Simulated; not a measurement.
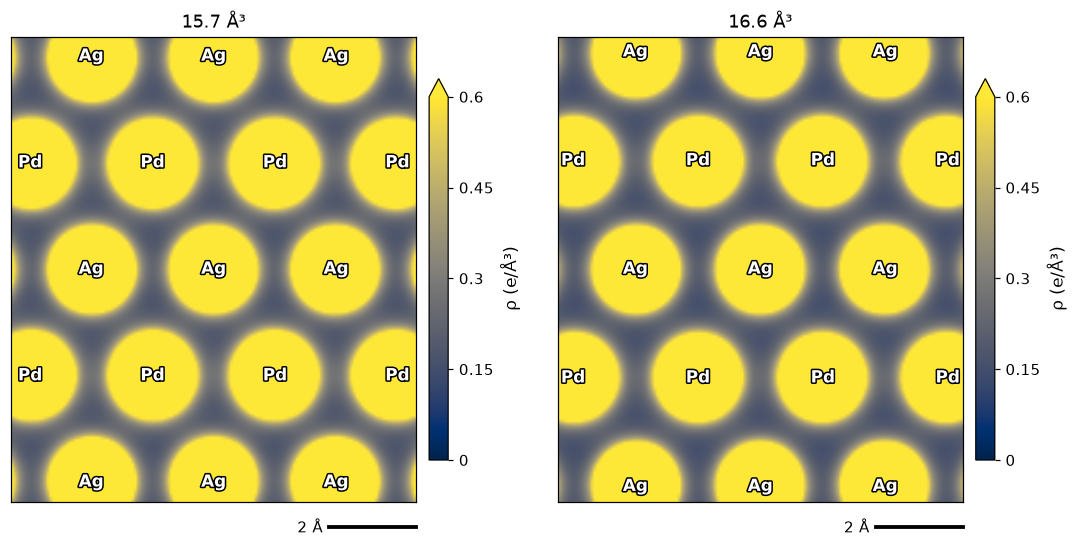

AgPd. The valence charge density (pseudo) of cells scaled evenly to different volumes (given per atom above each panel), on the (011̄) plane of each (indices in the axes of the cell below), at one length scale and on one colour scale.

A structure from a database of computed crystals, not necessarily the ambient phase.

All numbers below come from Kohn-Sham DFT of a periodic cell, HSE06, built-in PAW.

The largest cell:

```cif
data_structure
_symmetry_space_group_name_H-M 'P 1'
_symmetry_Int_Tables_number 1
_cell_length_a 2.8610
_cell_length_b 4.9774
_cell_length_c 2.8610
_cell_angle_alpha 106.702
_cell_angle_beta 60.000
_cell_angle_gamma 106.702
_cell_volume 33.28
loop_
_atom_site_label
_atom_site_type_symbol
_atom_site_fract_x
_atom_site_fract_y
_atom_site_fract_z
_atom_site_occupancy
Ag1 Ag 0.00000 0.00000 0.00000 1
Pd1 Pd 0.50000 0.50000 0.50000 1
```

| volume (Å³/atom) | Ag–Ag contact in the plane (Å) | ρ at its midpoint (e/Å³) | pressure (GPa) | 
| --- | --- | --- | --- |
| 15.68 | 2.805 | 0.234 | 3.4 | 
| 16.32 | 2.843 | ? | ? | 
| 16.64 | 2.861 | 0.209 | −4.1 | 

### What values belong in the row with question marks?

Over the known rows ln ρ falls by 2.02 per Å of Ag–Ag distance (the line through the two), which gives 0.217 e/Å³ at 2.843 Å; the calculation gives 0.216 e/Å³. For the pressure, a straight line in volume between the neighbouring rows gives −1.6 GPa; the calculation gives −2.0, lower because pressure rises ever faster on compression.

Run times: 3 timed runs behind this (HSE06 single point; inputs of 2 atoms) needed 13 to 17 s of wall time each, on one NVIDIA H100 GPU, with 2 threads of AMD EPYC 7R13 (Zen 3). The hosts were shared, and the program was a development build.
